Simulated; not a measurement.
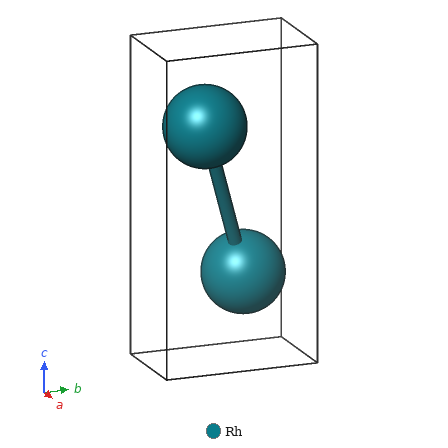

System: Rh, space group P6_3/mmc (No. 194). The picture shows the conventional cell.

Structure:
```yaml
crystal:
  lattice:
    - [2.73098, 0.00000, 0.00000]
    - [-1.36549, 2.36510, 0.00000]
    - [0.00000, 0.00000, 4.42849]
  atoms:
    - { symbol: Rh, position: [0.33333, 0.66667, 0.25000] }
    - { symbol: Rh, position: [0.66667, 0.33333, 0.75000] }
```

Method: plane-wave DFT, no spin polarisation; energies at scaled volumes of the given cell, shape and fractions fixed, counted from the fit's minimum, third-order Birch-Murnaghan fit. Level: r2SCAN.

- k mesh: 11×11×6
- occupations: Fermi–Dirac
- smearing width: 0.05 eV
- potentials: built-in PAW
- wave cutoff: 500 eV
- density cutoff: 2000 eV

Describe the result: the energy against volume. The volume takes the values 13.44, 13.73, 14.02, 14.30, 14.59, 14.87, 15.16 Å³/atom.

A third-order Birch–Murnaghan fit gives V0 = 13.77 Å³/atom, B0 = 280 GPa and B′ = 5.2. The energy is 7 meV/atom at volume 13.44 Å³/atom and 101 meV/atom at 15.16 Å³/atom; the lowest computed point is at volume 13.73 Å³/atom (0 meV/atom).

```csv
volume (Å³/atom),energy (meV/atom)
13.44,7
13.73,0
14.02,4
14.30,17
14.59,38
14.87,66
15.16,101
```

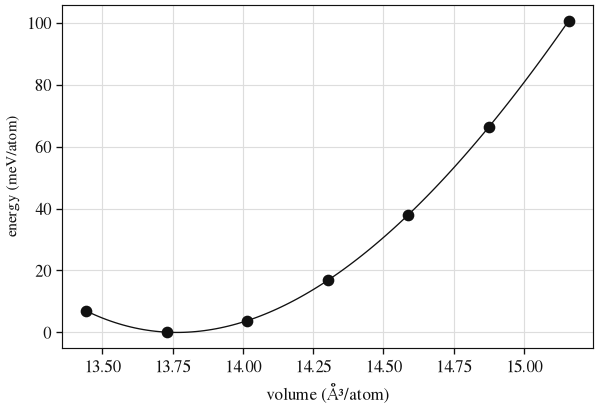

Caveats: the atomic fractions, and in a volume scan the shape, are frozen while scaling, which makes layered, chain and framework solids too stiff.

Run time: a run of the r2SCAN equation of state behind this (2 atoms in its input) took 27 s of wall time on one thread of Intel Xeon at 2.3 GHz. The host was shared, and the program was a development build.
